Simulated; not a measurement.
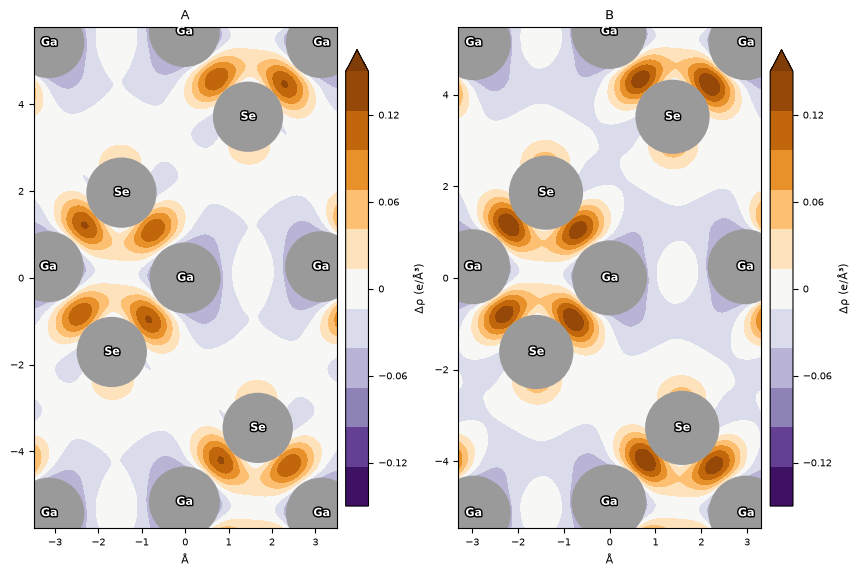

Ga₂PbSe₄: deformation density on the (001) plane of the conventional cell at two volumes, with the same fractional coordinates and one colour scale. Grey discs cover the cores.

Space group Cccm; not relaxed (largest force 0.3 eV/Å). The cell comes from a database of computed structures, not from a measurement.

Computed with an electronic-structure code, DFT PBE, scalar-relativistic, plane waves, PAW.

Q: How do the two volumes compare, and how does the bonding charge respond?

A: A is the larger cell: B has 85 % of the volume of A. From A to B, Ga–Se goes from 2.40 to 2.28 Å, and Δρ at its midpoint from +0.12 to +0.14 e/Å³. The pressure is 2 GPa in A and 16 GPa in B. Bader charges in A: Ga +0.99, Pb +1.00 and Se −0.74 e; in B: Ga +1.02, Pb +0.97 and Se −0.75 e. The rearranged charge is 0.21 e an atom in A and 0.21 e in B. The scaled cell isn't relaxed: forces reach 2.1 eV/Å.

Run times: 110 s (base cell) and 110 s (scaled cell), on 4 threads of Arm Neoverse N1, with other jobs on the host.
